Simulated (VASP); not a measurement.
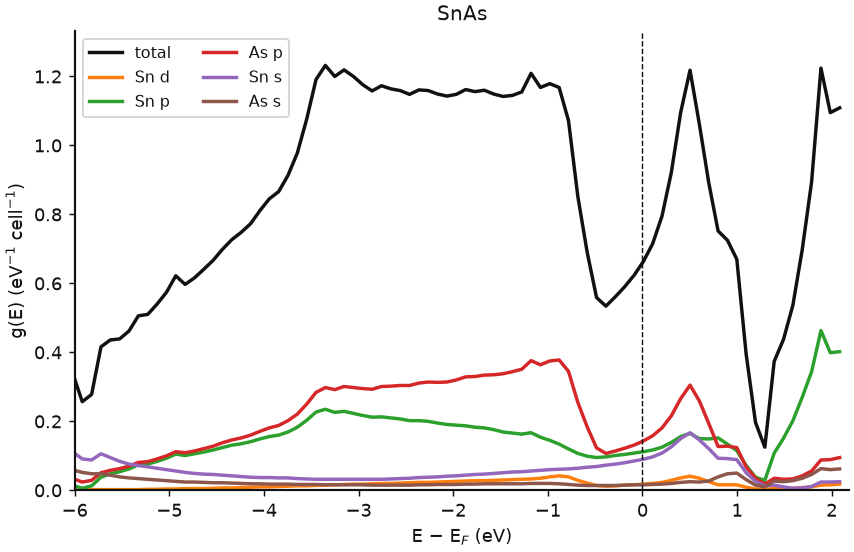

What does this figure show?

Density of states of rocksalt SnAs, space group Fm-3m, 2 atoms in the primitive cell (cubic a = 5.681 Å). Computed with VASP 6.6.1: PBE, VASP PAW PBE potentials, release 64 (Sn_d, As), no spin polarisation, no spin-orbit coupling, 11×11×11 k mesh in the self-consistent step, 520 eV cutoff, Fermi-Dirac smearing of 0.05 eV. Energies are counted from the Fermi level. The partial curves are projected inside the PAW spheres; the rest of the total lies in parts that aren't drawn and between the spheres.

It is a metal. The density of states at the Fermi level is about 0.68 per eV and cell (mean within 0.25 eV), or 0.34 per atom. By projected weight, the states within 0.3 eV of the Fermi level are As p (38 %), Sn p (30 %) and Sn s (24 %).

The density of states was taken on a 17×17×17 mesh with the tetrahedron method. Spin-orbit coupling is left out, which matters for Sn and As.

Run time: the VASP run behind this (2 atoms in its input) took 76 s of wall time on one MPI rank of AMD EPYC 9R45 (Zen 5). The command was `mpirun -np 1 vasp_std > vasp.out`. The host was shared with other jobs.
